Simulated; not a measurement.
Cell and atoms:

```
CELL_PARAMETERS angstrom
3.94713 0.00000 0.00000
0.00000 3.94713 0.00000
0.00000 0.00000 3.76951
ATOMIC_POSITIONS crystal
Sr 0.00000 0.00000 0.00000
Ti 0.50000 0.50000 0.50000
O 0.50000 0.00000 0.50000
O 0.50000 0.50000 0.00000
O 0.00000 0.50000 0.50000
```

> Characterise the structure given above.

Its composition is SrTiO₃. Space group: P4/mmm (No. 123). Lattice: primitive tetragonal. The cell has 5 atoms, namely 1 Sr, 1 Ti, 3 O. The polyhedra are TiO6 octahedra; they share corners. The Sr atoms are each bonded to twelve O in a cuboctahedral arrangement at 2.73 to 2.79 Å. Each Ti is bonded to six O in an octahedral arrangement at 1.88 to 1.97 Å. The coordination shell of O holds four Sr and two Ti in a distorted octahedral arrangement (2.73 to 2.79 Å to Sr, 1.88 to 1.97 Å to Ti). The bonds build a three-dimensional framework.

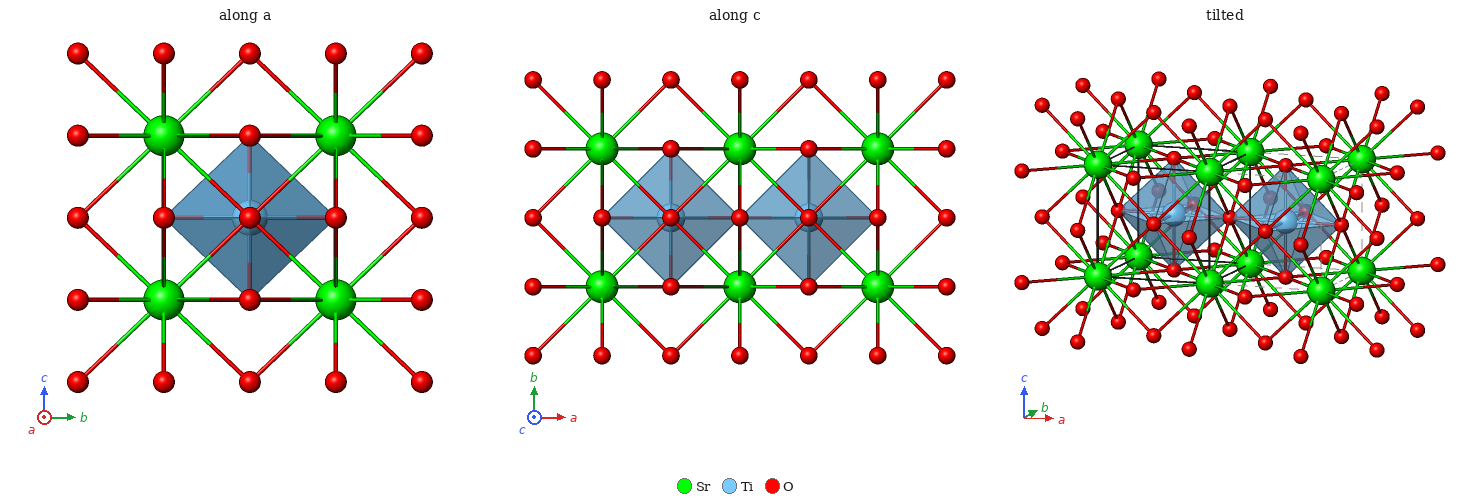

This polyhedral model is shown along the a axis, along the c axis and slightly off an axis. A block of 2×1×1 cells is shown, with one conventional unit cell in solid outline. Some neighbours outside the box are added. Colours: strontium green, titanium blue, oxygen red.

The cell started as a structure listed in the Materials Project. Later steps of the study changed the cell or its atoms. An electronic-structure calculation with the program was run on it.

At this level of theory the cell isn't at rest (compressed, at 9 GPa), so its distances can differ from those at equilibrium, the more so the softer the solid.

Timing: a run of the PBE+U single point behind this (5 atoms in its input) needed 11 s of wall time on one thread of Arm Neoverse V2, with a peak memory of 0.44 GiB. Launch command: `dft run input.yaml --threads 1 --pin off --max-ram 2560MiB --backend cpu --events-out ev --progress --plain --runs-dir out`. The host was shared with other jobs. The program was a development build.
